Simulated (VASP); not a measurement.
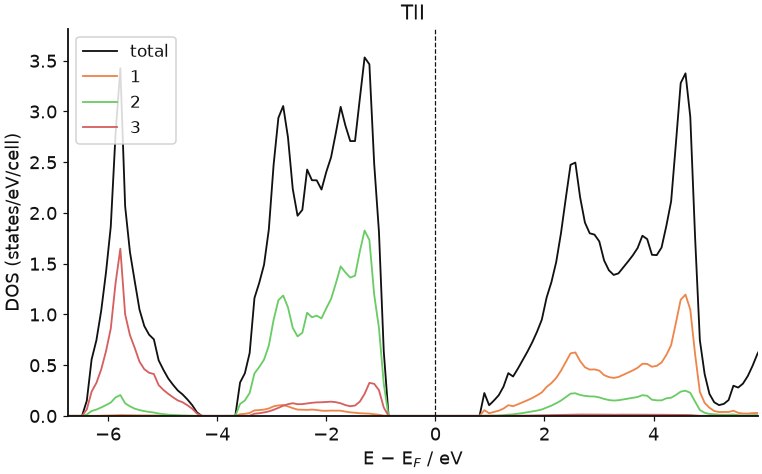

Density of states. Energies are counted from the Fermi level. The partial curves are projected inside the PAW spheres; the rest of the total lies in parts that aren't drawn and between the spheres.

The material is CsCl-type TlI, space group Pm-3m, 2 atoms in the cell; cubic a = 4.196 Å.

VASP 6.6.1; PBE with D3(BJ) dispersion, VASP PAW PBE potentials, release 64 (Tl_d, I), no spin polarisation, no spin-orbit coupling, 6×6×6 k mesh in the self-consistent step, 520 eV cutoff, Gaussian smearing of 0.02 eV.

Assign each number in the legend. The candidates: I p, Tl p, Tl s.

Answer. 1 is Tl p; 2 is I p; 3 is Tl s.

Metal or insulator, going by the density of states?

Answer. There is a gap; over the k points computed it is 1.84 eV.

The density of states was taken on a 9×9×9 mesh with the tetrahedron method. Spin-orbit coupling is left out, which matters for Tl and I. The cell was derived from a database entry in an earlier step, so it needn't be the measured one.

Cost: the VASP run behind this (2 atoms in its input) needed 25 s on one MPI rank of Intel Xeon Platinum 8375C (Ice Lake). The command was `mpirun -np 1 vasp_std > vasp.out`. The host was shared with other jobs.
